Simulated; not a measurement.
LiBeSb: space group P6_3mc (No. 186), a = 4.154 Å, b = 4.154 Å, c = 6.739 Å, α = 90.00°, β = 90.00°, γ = 120.00°. Source: coordinates from a relaxation in a fixed cell with DFT PBE, scalar-relativistic, plane waves, PAW. Forms under 0.4 % of the area are left out. Forms are taken in the Laue class: a face and its opposite count as one form.

> Which faces does the BFDH rule predict for this crystal?

The forms computed, by share of the surface:

| form | faces | d (Å) | share of area (%) |
| --- | --- | --- | --- |
| {100} | 6 | 3.597 | 40.8 |
| {101} | 12 | 3.174 | 39.7 |
| {002} | 2 | 3.369 | 19.5 |

The crystal is roughly equant (blocky). Widths along a, b and c stand as 1.00 : 1.00 : 0.92.

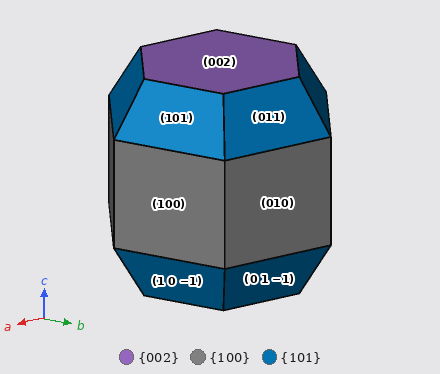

The computed shape, faces indexed. The rule is geometric and ignores bonding and growth conditions.

The PBE relaxation behind this (6 atoms in its input) took 73 s (wall time) on one thread (processor not recorded). Launch command: `dft run input.yaml --threads 1 --pin off --max-ram 2560MiB --backend cpu --events-out ev --progress --plain --runs-dir out`. The program was a development build.
